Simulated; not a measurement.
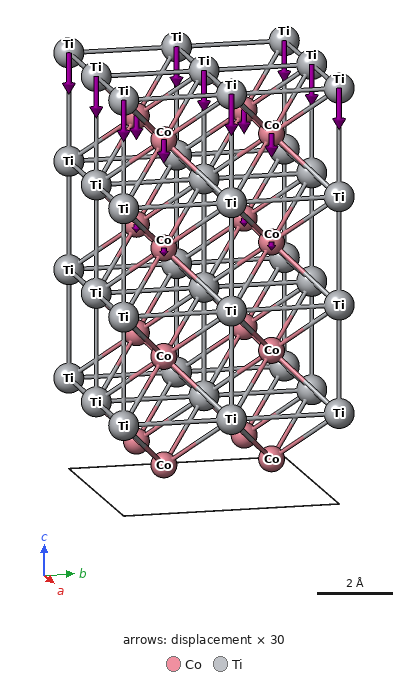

A constrained relaxation of a slab of composition TiCo. The starting structure is drawn; purple arrows show the displacements, magnified 30 times.

A ball-and-stick model of the 2 × 2 repeat of the cell, outlined in the plane, without the vacuum, seen slightly off an axis.

The slab is the (1 0 0) face of TiCo. The run lets the atoms move in a fixed cell, from this start: the (1 0 0) slab of TiCo, cut from the database cell, not relaxed. 4 atoms are held fixed.

These are results of Kohn-Sham DFT of a periodic cell, PBE, PseudoDojo standard, not measurements.

Input
```yaml
crystal:
  lattice:
    - [2.98611099, 0.0, 0.0]
    - [0.0, 2.98611099, 0.0]
    - [0.0, 0.0, 25.451388465]
  atoms:
    - { symbol: Co, position: [0.5, 0.5, 0.2946794046], spin: 2.0 }
    - { symbol: Ti, position: [0.0, 0.0, 0.3533424319], spin: 1.0 }
    - { symbol: Co, position: [0.5, 0.5, 0.4120054591], spin: 2.0 }
    - { symbol: Ti, position: [0.0, 0.0, 0.4706684864], spin: 1.0 }
    - { symbol: Co, position: [0.5, 0.5, 0.5293315136], spin: 2.0 }
    - { symbol: Ti, position: [0.0, 0.0, 0.5879945409], spin: 1.0 }
    - { symbol: Co, position: [0.5, 0.5, 0.6466575681], spin: 2.0 }
    - { symbol: Ti, position: [0.0, 0.0, 0.7053205954], spin: 1.0 }
hamiltonian:
  xc: pbe
  pseudopotentials: { kind: nc, accuracy: standard }
magnetization:
  spin_polarized: true
kpoints:
  mp_grid: { grid: [9, 9, 1] }
scf:
  occupations: { method: fermi_dirac, width: 0.05 }
output:
  forces: true
  eigenvalues: true
relax:
  f_tol: 0.02
  max_steps: 40
  constraints: [{ sites: [0, 1, 2, 3] }]
efield:
  axis: 3
  dipole_correction: true
  ramp_width: 0.04
```

Launched with:
```bash
dft run input.yaml --threads 4 --pin off --max-ram 11264MiB --backend cpu --events-out ev --progress --plain --runs-dir out
```

Atoms of which element are displaced furthest, and by how much?

Answer. Titanium: up to 0.039 Å, against 0.023 Å for cobalt.

What did the optimiser do to the structure, and how much energy did it gain?

Answer. The largest move is that of a Ti atom, 0.039 Å along the normal (−c). By element the largest moves are Ti 0.039 Å, Co 0.023 Å. The cell stays as it was. Among the contacts that change: Ti–Ti 2.986 → 2.954 Å, Ti–Ti 2.986 → 2.979 Å, Co–Ti 2.586 → 2.581 Å. The energy falls by 2.3 meV per cell of the calculation in 2 geometry steps. The largest force component left free by the constraints goes from 0.13 to 0.016 eV/Å. The program noted that the starting moments weren't kept. The run took 4.2 min on 4 threads of Arm Neoverse V2 (shared host), peak memory 3.1 GiB.

Limits of the set-up: only the magnetic order of this start and cell was tried (total moment 4.2 μB per cell).
